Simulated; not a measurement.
Consider CoGe15Se32 (cell with a defect).

Input file:

```
crystal:
  lattice:
    - [12.084847946, 0.0, 0.0]
    - [0.0, -12.084847946, 0.0]
    - [-6.042423973, 6.042423973, -9.7028459237]
  atoms:
    - { symbol: Co, position: [0.875, 0.125, 0.25], spin: 3.0 }
    - { symbol: Ge, position: [0.875, 0.125, 0.75] }
    - { symbol: Ge, position: [0.375, 0.125, 0.25] }
    - { symbol: Ge, position: [0.375, 0.125, 0.75] }
    - { symbol: Ge, position: [0.875, 0.625, 0.25] }
    - { symbol: Ge, position: [0.875, 0.625, 0.75] }
    - { symbol: Ge, position: [0.375, 0.625, 0.25] }
    - { symbol: Ge, position: [0.375, 0.625, 0.75] }
    - { symbol: Ge, position: [0.0, 0.5, 0.5] }
    - { symbol: Ge, position: [0.0, 0.5, 0.0] }
    - { symbol: Ge, position: [0.5, 0.5, 0.5] }
    - { symbol: Ge, position: [0.5, 0.5, 0.0] }
    - { symbol: Ge, position: [0.0, 1.0, 0.5] }
    - { symbol: Ge, position: [0.0, 1.0, 1.0] }
    - { symbol: Ge, position: [0.5, 1.0, 0.5] }
    - { symbol: Ge, position: [0.5, 1.0, 0.0] }
    - { symbol: Se, position: [0.9375, 0.1799874611, 0.125] }
    - { symbol: Se, position: [0.9375, 0.1799874611, 0.625] }
    - { symbol: Se, position: [0.4375, 0.1799874611, 0.125] }
    - { symbol: Se, position: [0.4375, 0.1799874611, 0.625] }
    - { symbol: Se, position: [0.9375, 0.6799874611, 0.125] }
    - { symbol: Se, position: [0.9375, 0.6799874611, 0.625] }
    - { symbol: Se, position: [0.4375, 0.6799874611, 0.125] }
    - { symbol: Se, position: [0.4375, 0.6799874611, 0.625] }
    - { symbol: Se, position: [0.8200125389, 0.3125, 0.875] }
    - { symbol: Se, position: [0.8200125389, 0.3125, 0.375] }
    - { symbol: Se, position: [0.3200125389, 0.3125, 0.875] }
    - { symbol: Se, position: [0.3200125389, 0.3125, 0.375] }
    - { symbol: Se, position: [0.8200125389, 0.8125, 0.875] }
    - { symbol: Se, position: [0.8200125389, 0.8125, 0.375] }
    - { symbol: Se, position: [0.3200125389, 0.8125, 0.875] }
    - { symbol: Se, position: [0.3200125389, 0.8125, 0.375] }
    - { symbol: Se, position: [0.0549874611, 0.0625, 0.375] }
    - { symbol: Se, position: [0.0549874611, 0.0625, 0.875] }
    - { symbol: Se, position: [0.5549874611, 0.0625, 0.375] }
    - { symbol: Se, position: [0.5549874611, 0.0625, 0.875] }
    - { symbol: Se, position: [0.0549874611, 0.5625, 0.375] }
    - { symbol: Se, position: [0.0549874611, 0.5625, 0.875] }
    - { symbol: Se, position: [0.5549874611, 0.5625, 0.375] }
    - { symbol: Se, position: [0.5549874611, 0.5625, 0.875] }
    - { symbol: Se, position: [0.1875, 0.4450125389, 0.625] }
    - { symbol: Se, position: [0.1875, 0.4450125389, 0.125] }
    - { symbol: Se, position: [0.6875, 0.4450125389, 0.625] }
    - { symbol: Se, position: [0.6875, 0.4450125389, 0.125] }
    - { symbol: Se, position: [0.1875, 0.9450125389, 0.625] }
    - { symbol: Se, position: [0.1875, 0.9450125389, 0.125] }
    - { symbol: Se, position: [0.6875, 0.9450125389, 0.625] }
    - { symbol: Se, position: [0.6875, 0.9450125389, 0.125] }
  host:
    lattice:
      - [-3.0212119865, 3.0212119865, 4.8514229619]
      - [3.0212119865, -3.0212119865, 4.8514229619]
      - [3.0212119865, 3.0212119865, -4.8514229619]
    atoms:
      - { symbol: Ge, position: [0.75, 0.25, 0.5] }
      - { symbol: Ge, position: [0.0, 0.0, 0.0] }
      - { symbol: Se, position: [0.6400250777, 0.625, 0.5150250777] }
      - { symbol: Se, position: [0.375, 0.8900250777, 0.0150250777] }
      - { symbol: Se, position: [0.875, 0.3599749223, 0.9849749223] }
      - { symbol: Se, position: [0.1099749223, 0.125, 0.4849749223] }
basis:
  ecutwfc: 420
  xc_grid: 2
kpoints:
  mp_grid: { grid: [2, 2, 2], shift: [0.0, 0.0, 0.0] }
hamiltonian:
  xc: pbe
scf:
  occupations: { method: gaussian, width: 0.01 }
output:
  forces: true
  stress: false
  eigenvalues: true
  populations: true
  charged_corrections:
    defect_position: [0.875, 0.125, 0.25]
    epsilon: [[10.0545, 0.0, 0.0], [0.0, 10.0545, 0.0], [0.0, 0.0, 11.2874]]
  write_density: true
  write_potential: true
  elf: true
  volumetric_format: npy
magnetization:
  spin_polarized: true
relax:
  adjacent_minimum: "off"
  f_tol: 0.025
  max_steps: 45
```

Launched as:

```sh
dft run input.yaml --threads 4 --pin off --max-ram 10240MiB --backend cpu --events-out ev --progress --plain --runs-dir out
```

The fields are those of the relaxed geometry.

Spin-polarised.

These are results of DFT PBE, scalar-relativistic, plane waves, PAW, not measurements.

> What can the converged valence pseudo-density, electron localisation function and spin density tell about the bonding?

Co–Se (2.28 Å): the density is about 0.64 e/Å³ at the midpoint; the ELF is about 0.55 at the midpoint.
Ge–Se (2.41 Å): the density is about 0.58 e/Å³ at the midpoint; the ELF is about 0.75 at the midpoint.
The largest spin moments sit on Co: +1.6 μB in one cell of 48 atoms, with smaller moments on Se (up to +0.12 μB): with much of the spin spread outside that site. The cell of the calculation (48 atoms) carries 3.0 μB of net spin moment.

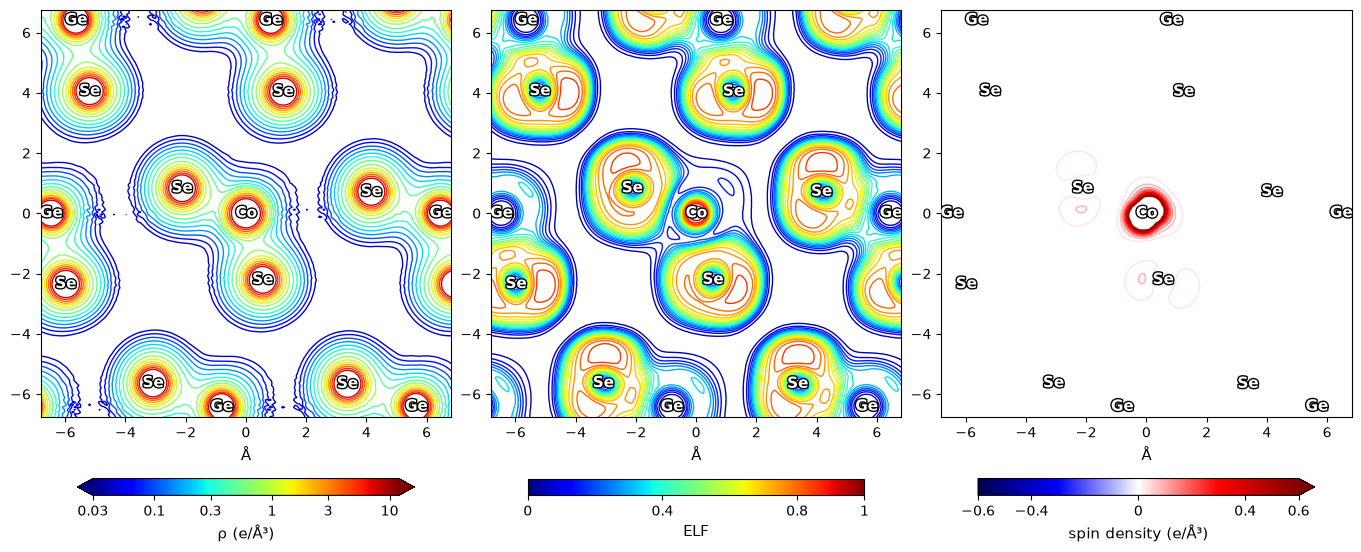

Computed valence pseudo-density, electron localisation function and spin density on the (11̄0) plane of the calculation cell, in this order. 

The density is the valence pseudo-density of a PAW calculation; it isn't the true density close to the nuclei.

Time and hardware: the PBE relaxation behind this (48 atoms in its input) took 4.8 min of wall time on 4 threads of AMD EPYC 9R45 (Zen 5), with a peak memory of 7.3 GiB. The machine was shared, so the time is rough. The program was a development build.
